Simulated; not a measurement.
System: Al₂Cu, space group P4/mmm (No. 123).

The given structure:
```yaml
crystal:
  lattice:
    - [4.08417, 0.00000, 0.00000]
    - [0.00000, 4.08417, 0.00000]
    - [0.00000, 0.00000, 2.84639]
  atoms:
    - { symbol: Al, position: [0.50000, 0.00000, 0.50000] }
    - { symbol: Al, position: [0.00000, 0.50000, 0.50000] }
    - { symbol: Cu, position: [0.00000, 0.00000, 0.00000] }
```

Method: deformation of a crystal at fixed volume, lengths along the axis scaled against those across it, fractional coordinates fixed, by plane-wave density functional theory with PAW datasets, free energies less that of the undisturbed cell, pressure positive in compression; scalar-relativistic. Level: PBEsol, no spin polarisation.

- wave cutoff: 420 eV
- k mesh: 14×14×18
- occupations: Gaussian
- smearing width: 0.15 eV
- k shift: (0, 0, 0) (mesh steps)
- start: relaxed
- path: tetragonal
- axis direction: (0, 0, 1) (Cartesian unit vector)

Predict the energy change and pressure against relative axial ratio. The relative axial ratio takes the values 0.80, 0.85, 0.92, 0.96, 1.00, 1.05, 1.10, 1.20, 1.30.

The energy change is 148 meV/atom at relative axial ratio 0.80 and 157 meV/atom at 1.30; the lowest computed point is at relative axial ratio 1.00 (0 meV/atom). The pressure goes from 6.293 GPa at relative axial ratio 0.80 to 3.451 GPa at 1.30, not monotonically, with a low of 0.041 GPa at 1.00.

```csv
axial ratio relative to the start,energy change (meV/atom),pressure (GPa)
0.80,148,6.293
0.85,78,3.509
0.92,19,1.035
0.96,4,0.307
1.00,0,0.041
1.05,8,0.198
1.10,29,0.662
1.20,88,1.964
1.30,157,3.451
```

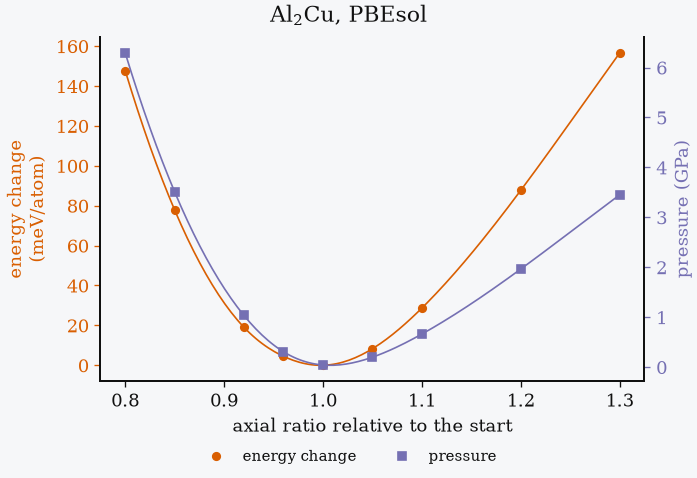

Caveats: the atomic fractions, and in a volume scan the shape, are frozen while scaling, which makes layered, chain and framework solids too stiff.

Run times: 9 of the runs behind this (PBEsol single point; inputs of 3 atoms) took 14 to 22 s of wall time each (median 15 s), on one thread of Arm Neoverse V2. Launch command: `dft run input.yaml --threads 1 --pin off --max-ram 2560MiB --backend cpu --events-out ev --progress --plain --runs-dir out`. The hosts were shared, so the times are rough. The program was a development build.
